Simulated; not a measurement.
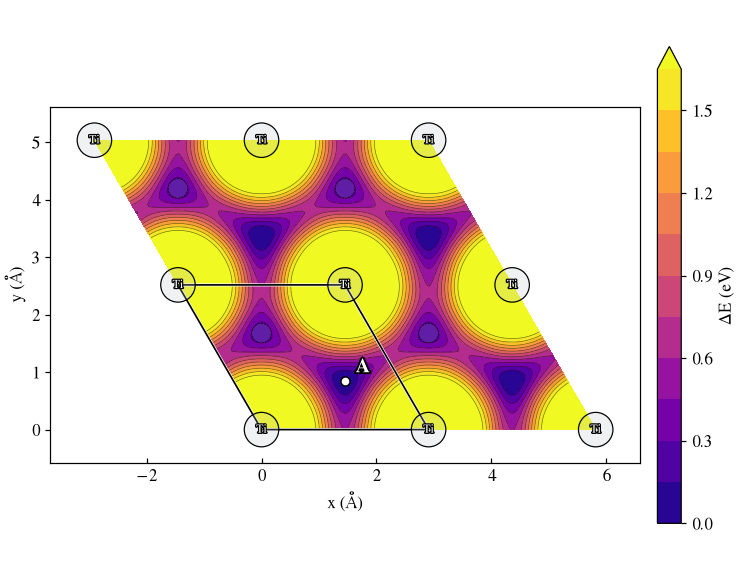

O on a Ti(111) slab cut from the Fm-3m phase, its upper half relaxed before the scan (3 atoms of substrate and one adsorbate in a 1 × 1 cell). O is moved over the surface cell; relaxed at each place: the height of the adsorbate's atoms; substrate rigid; the origin of the map has the adsorbate above Ti3. Places are given modulo a cell vector. The map is drawn in real space over the plane of the surface. The scan uses a 6 × 6 grid; 10 points were computed and 26 follow by symmetry. Energies are in eV, from the lowest grid point. With one adsorbate in each 1 × 1 cell, its nearest image is 2.9 Å away, so neighbouring adsorbates interact. The runs have no spin polarisation; a magnetic state may lie lower. Level of theory: DFT PBE, scalar-relativistic, plane waves, PAW. Settings: cutoff 420 eV, k-mesh 9×9×1, gaussian smearing 0.1 eV, no spin polarisation.

The picture shows filled contours, labelled circles for the atoms of the top layer and small ones for the second layer, the outline of one cell of the 2 × 2 shown, one colour for all values above the top of the scale, the point A. Between grid points the surface is interpolated.

> Find the lowest pass out of the well at A.

The easiest path leads from the well at a threefold hollow over a third-layer Ti atom, (4/6, 2/6) of the cell vectors to the well at a threefold hollow over a second-layer Ti atom, (2/6, 4/6) of the cell vectors, about 0.2 eV higher. Its highest point lies about 0.61 eV above the bottom of the first well on the interpolated surface, at about (0.05, 0.53) of the cell vectors. Seen from the upper well the barrier is about 0.41 eV. This is the barrier on the constrained surface; relaxing the other coordinates would change it.

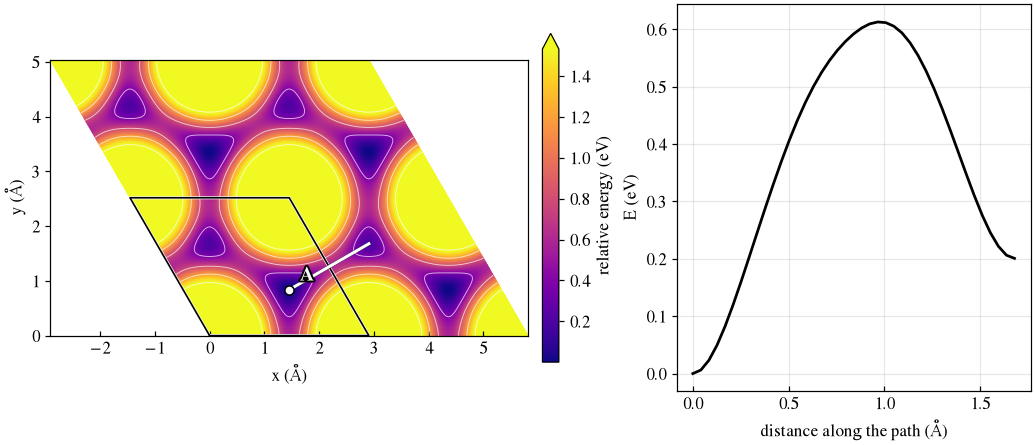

Drawn: a smooth colour map with a few white contour lines, a line along the lowest path, the outline of one cell of the 2 × 2 shown, one colour for all values above the top of the scale, the energy along the path at the right. Between grid points the surface is interpolated.

PAW datasets: the set soft_1.

A run of the calculation behind this (4 atoms in its input) took 11 min of wall time on one thread of Arm Neoverse V1. Command: `dft run input.yaml --threads 1 --pin off --max-ram 3072MiB --backend cpu --events-out ev --progress --plain --runs-dir out`. The host was shared, so the time is rough. The program was a development build.
